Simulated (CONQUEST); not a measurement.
PtSe2: single-point calculation at one volume of an equation of state

- system: PtSe2 (6 atoms in the cell)
- method: Kohn-Sham DFT of a periodic cell, PBEsol, PseudoDojo NC PBEsol, no spin polarisation (CONQUEST 1.3)

The structure derives from an entry of the Crystallography Open Database. It belongs to a series of runs on one base structure; here: volume scaled by 1.04.

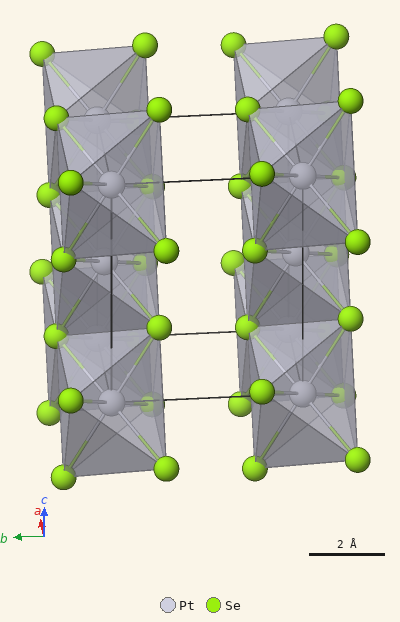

**Figure 1.** The structure (polyhedral view of the cell of the calculation, seen at an oblique angle; polyhedra are completed across the faces of the cell). An atom can appear more than once, as a periodic image.

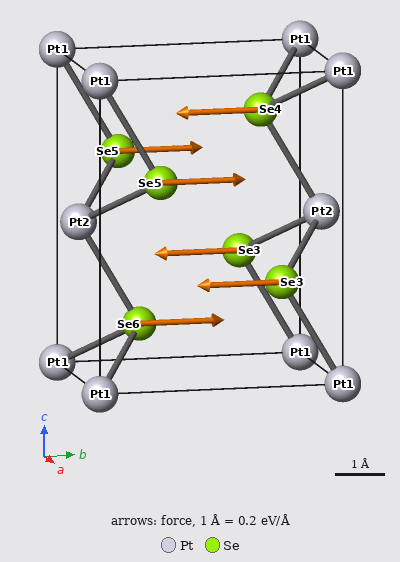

**Figure 2.** Forces on the atoms as orange arrows (ball-and-stick view of the cell of the calculation, seen slightly off an axis; atoms are numbered from 1 in the order of the input). The largest act on all 4 Se atoms (0.36 eV/Å). The geometry is not a stationary point of this energy.

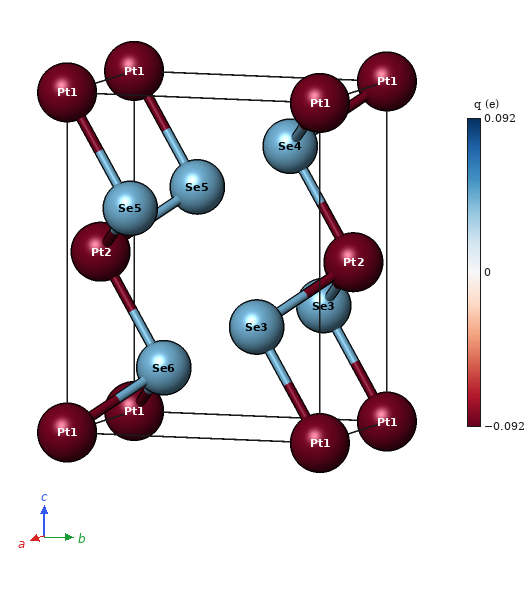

**Figure 3.** Mulliken charges, as the colour of each atom (ball-and-stick view of the cell of the calculation, seen slightly off an axis; atoms are numbered from 1 in the order of the input; Mulliken charges depend strongly on the basis). By element: Pt −0.09 and Se +0.04 e.

The input and output of the run follow.

The input:
```
IO.Title PtSe2
IO.Coordinates coords.dat
IO.FractionalAtomicCoords T
IO.Iprint 2
IO.Iprint_init 1
General.NumberOfSpecies 2
General.PseudopotentialType hamann
AtomMove.TypeOfRun static
AtomMove.FullStress T
Grid.PointsAlongX 36
Grid.PointsAlongY 48
Grid.PointsAlongZ 64
DM.SolutionMethod diagon
Diag.MPMesh T
Diag.GammaCentred T
Diag.MPMeshX 7
Diag.MPMeshY 5
Diag.MPMeshZ 4
Diag.kT 0.00183747
minE.SCTolerance 1e-6
SC.MaxIters 100
IO.AtomChargeOutput T
%block ChemicalSpeciesLabel
1 195.080 Pt
2 78.960 Se
%endblock
```

Launched with:
```bash
OMP_NUM_THREADS=1 Conquest
```

Output:
```
Simulation cell dimensions:     7.1299 a0 x     9.6917 a0 x    12.3494 a0

      Atomic coordinates (a0)
         Atom         X         Y         Z  Species
            1    0.0000    0.0000    0.0000        1
            2    3.5650    0.0000    6.1747        1
            3    0.0000    7.2688    4.1165        2
            4    3.5650    7.2688   10.2912        2
            5    0.0000    2.4229    8.2330        2
            6    3.5650    2.4229    2.0582        2

         Monkhorst-Pack mesh:   7 x   5 x   4 gamma-centred
        This calculation includes non-local pseudopotentials,
         with a maximum core radius of      7.20632768

    Job title: PtSe2
    Job to be run: static calculation

    Ground state search:
      Support functions represented with PAO basis
      1:1 PAO to SF mapping
      Non-spin-polarised electrons
      Solving for the K matrix using diagonalisation
      Using Fermi-Dirac smearing

    Integration grid size:     36 x   48 x   64

    Integration grid spacing:  0.198 a0 x 0.202 a0 x 0.193 a0

    Number of species:  2
    --------------------------------------------------------
    |   #  mass (au)  Charge (e)  SF Rad (a0)  NSF  Label  |
    --------------------------------------------------------
    |   1    195.080      18.000        7.471   19  Pt     |
    |   2     78.960      16.000        6.663   18  Se     |
    --------------------------------------------------------
          SCF tolerance:                 0.00000100
          SCF iterations:               100

    LibXC version:  6. 2. 2
    Using the GGA functional Perdew, Burke & Ernzerhof SOL
    Using the GGA functional Perdew, Burke & Ernzerhof SOL

           radial cut-off to be used is taken to be max PAO cut-off radius for this species:    7.206328

           greatest ang. mom. for making density from PAOs:  2

           radial cut-off to be used is taken to be max PAO cut-off radius for this species:    6.366323

           greatest ang. mom. for making density from PAOs:  2
    Minimum blocs/proc is     1728. Maximum blocs/proc is     1728
    set_atom_dens: In set_atomic_density, electrons :     100.000000000000
 matrix_size & matrix_size_padH =          110         110

    Screened ion int: energy:    -572.303247753418 Ha

    new_SC_potl: Starting.  Tolerance:  0.10000E-05

    PulayMixSC: Starting Pulay mixing, A_up =  0.500 A_dn =  0.500
    PulayMixSC: Spin non-polarised calculation.
          Harris-Foulkes Energy            :      -745.621067666108843 Ha
          GroundState Energy (E-(1/2)TS)   :      -745.621079887580208 Ha
          Free Energy (E-TS)               :      -745.621092109051460 Ha
          DFT Total Energy                 :      -745.339497203399560 Ha
          Total number of electrons        :       100.000000000001677
    PulayMixSC: Pulay iteration     1 residual:              0.25196E-02
          Harris-Foulkes Energy            :      -745.670644231696315 Ha
          GroundState Energy (E-(1/2)TS)   :      -745.670943287792625 Ha
          Free Energy (E-TS)               :      -745.671242343888935 Ha
          DFT Total Energy                 :      -745.152264988972320 Ha
          Total number of electrons        :       100.000033067123852
    PulayMixSC: Pulay iteration     2 residual:              0.21773E-02
          Harris-Foulkes Energy            :      -745.562630903603349 Ha
          GroundState Energy (E-(1/2)TS)   :      -745.562719553412194 Ha
          Free Energy (E-TS)               :      -745.562808203221039 Ha
          DFT Total Energy                 :      -745.518916106904271 Ha
          Total number of electrons        :       100.000042555937213
    PulayMixSC: Pulay iteration     3 residual:              0.92631E-03
          Harris-Foulkes Energy            :      -745.553097800810065 Ha
          GroundState Energy (E-(1/2)TS)   :      -745.553344834659697 Ha
          Free Energy (E-TS)               :      -745.553591868509329 Ha
          DFT Total Energy                 :      -745.552765011704196 Ha
          Total number of electrons        :       100.000062804189795
    PulayMixSC: Pulay iteration     4 residual:              0.64929E-04
          Harris-Foulkes Energy            :      -745.553044214912347 Ha
          GroundState Energy (E-(1/2)TS)   :      -745.553278173173908 Ha
          Free Energy (E-TS)               :      -745.553512131435582 Ha
          DFT Total Energy                 :      -745.552982532337523 Ha
          Total number of electrons        :       100.000064592608709
    PulayMixSC: Pulay iteration     5 residual:              0.28113E-04
          Harris-Foulkes Energy            :      -745.553020451971292 Ha
          GroundState Energy (E-(1/2)TS)   :      -745.553260333837898 Ha
          Free Energy (E-TS)               :      -745.553500215704503 Ha
          DFT Total Energy                 :      -745.553018317981923 Ha
          Total number of electrons        :       100.000064012415450
    PulayMixSC: Pulay iteration     6 residual:              0.54044E-05
          Harris-Foulkes Energy            :      -745.553022656220946 Ha
          GroundState Energy (E-(1/2)TS)   :      -745.553261184595613 Ha
          Free Energy (E-TS)               :      -745.553499712970279 Ha
          DFT Total Energy                 :      -745.553022089380420 Ha
          Total number of electrons        :       100.000065649558778
    PulayMixSC: Pulay iteration     7 residual:              0.26681E-05
          Harris-Foulkes Energy            :      -745.553021843239094 Ha
          GroundState Energy (E-(1/2)TS)   :      -745.553260758476313 Ha
          Free Energy (E-TS)               :      -745.553499673713418 Ha
          DFT Total Energy                 :      -745.553021834851620 Ha
          Total number of electrons        :       100.000065478814022
    PulayMixSC: Pulay iteration     8 residual:              0.29242E-06
    PulayMixSC: Reached SCF tolerance of  0.29242E-06 after      8 iterations
      | Number of electrons      =       100.000065
      |* band energy as 2Tr[K.H] =      -135.098751785106657 Ha
      |  screened ion-ion energy =      -572.303247753418304 Ha
      |  Ha correction           =         3.250850097970131 Ha
      |  XC correction           =       -41.401893494915427 Ha
      | GS Energy as E-(1/2)TS   =      -745.553260758476313 Ha
      | Free Energy as E-TS      =      -745.553499673713418 Ha
      |* Harris-Foulkes energy   =      -745.553021843239094 Ha
      |* DFT total energy        =      -745.553021834851620 Ha
      |  estimated accuracy      =        -0.000000008387474 Ha

    force: Forces on atoms (Ha/a0)
    force:  Atom   X              Y              Z
    force:     1   0.0000000000  -0.0000000000  -0.0000000000
    force:     2  -0.0000000000   0.0000000000   0.0000000000
    force:     3  -0.0000000000  -0.0069974149  -0.0000058396
    force:     4  -0.0000000000  -0.0069974149  -0.0000058396
    force:     5   0.0000000000   0.0069974149   0.0000058396
    force:     6  -0.0000000000   0.0069974149   0.0000058396

    force: Maximum force :        0.00699741(Ha/a0) on atom         6 in y direction
    force: Force Residual:        0.00571337 Ha/a0
    force: Total stress:          0.21025761     0.00000000     0.00000000 GPa
                             0.00000000    -0.56284413     0.00500066
                             0.00000000     0.00500066    -0.23189558
    force: Average pressure:      0.19482737 GPa

    force: Finished force
    get_E_and_F: Change in energy during last step of electronic optimisation:  0.81298E-06

    BIBLIOGRAPHY: Please consider citing the following references in the conquest.bib file

    CONQUEST:         Bowler2002pt, Miyazaki2004, Nakata2020
    Basis:            Bowler2019
    DM:               Bowler:2006xr
    Pseudopotentials: Hamann2013, Bowler2019
    XC references from LibXC:
```

File coords.dat:
```
    7.1299472881     0.0000000000     0.0000000000
    0.0000000000     9.6916737842     0.0000000000
    0.0000000000     0.0000000000    12.3494309576
6
  0.0000000000   0.0000000000   0.0000000000 1 T T T
  0.5000000000   0.0000000000   0.5000000000 1 T T T
  0.0000000000   0.7500000000   0.3333333330 2 T T T
  0.5000000000   0.7500000000   0.8333333330 2 T T T
  0.0000000000   0.2500000000   0.6666666670 2 T T T
  0.5000000000   0.2500000000   0.1666666670 2 T T T
```

Summary:

```csv
quantity,value
outcome,converged
space group (tolerance 0.01 Å),P-3m1 (164)
electrons treated,100
free energy,−20287.5442 eV
gap on the k-point mesh,none (metallic)
pressure,0.19 GPa
largest force (length of the vector),0.360 eV/Å
hardware,"1 thread of AMD EPYC (Zen 5), 32 GiB of memory available, shared host"
wall time,50 s
peak memory,0.84 GiB
```

Spin–orbit coupling is left out, which matters for Pt.
